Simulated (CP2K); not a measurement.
System: Li₂S (space group Fm-3m).

Computed with CP2K 2026.2: DFT in Gaussian orbitals with a plane-wave density, no spin polarisation; energies at scaled volumes of the given cell, shape and fractions fixed, counted from the fit's minimum, third-order Birch-Murnaghan fit. All runs: no spin polarisation.

| setting | value |
| --- | --- |
| k mesh | 8×8×8 |
| occupations | Fermi–Dirac |
| density cutoff | 6123 eV |

Settings that differ: PBEsol: potentials GTH-PBE-with-UZH-TZVP-basis, smearing width 0.05 eV; LDA: potentials GTH-PADE-with-UZH-TZVP-basis, smearing width 0.01 eV.

What does the calculation give for the energy against volume, with one curve for each functional? The cases: PBEsol; LDA.

The fitted equilibrium volumes, smallest first, are LDA 14.441, PBEsol 15.200 Å³/atom. The fitted bulk moduli, smallest first, are PBEsol 41.4, LDA 47.3 GPa.

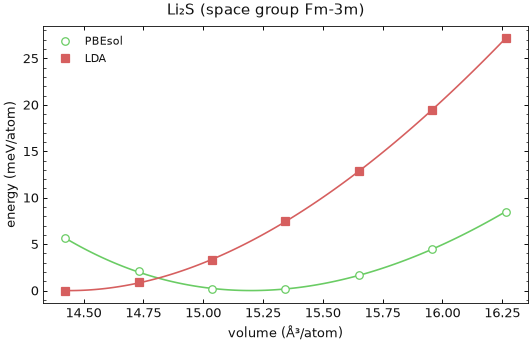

Keep in mind: the fit and the printed pressures may not fully agree, or the minimum may lie near the end of the range (LDA).

Wall time of the runs with 3 atoms in the input: PBEsol equation of state, 4 min; LDA equation of state, 5.3 min. They ran on one thread of AMD EPYC 7R43 (Zen 3). Each time covers all that its run computed. The hosts were shared with other jobs, which can slow a run.
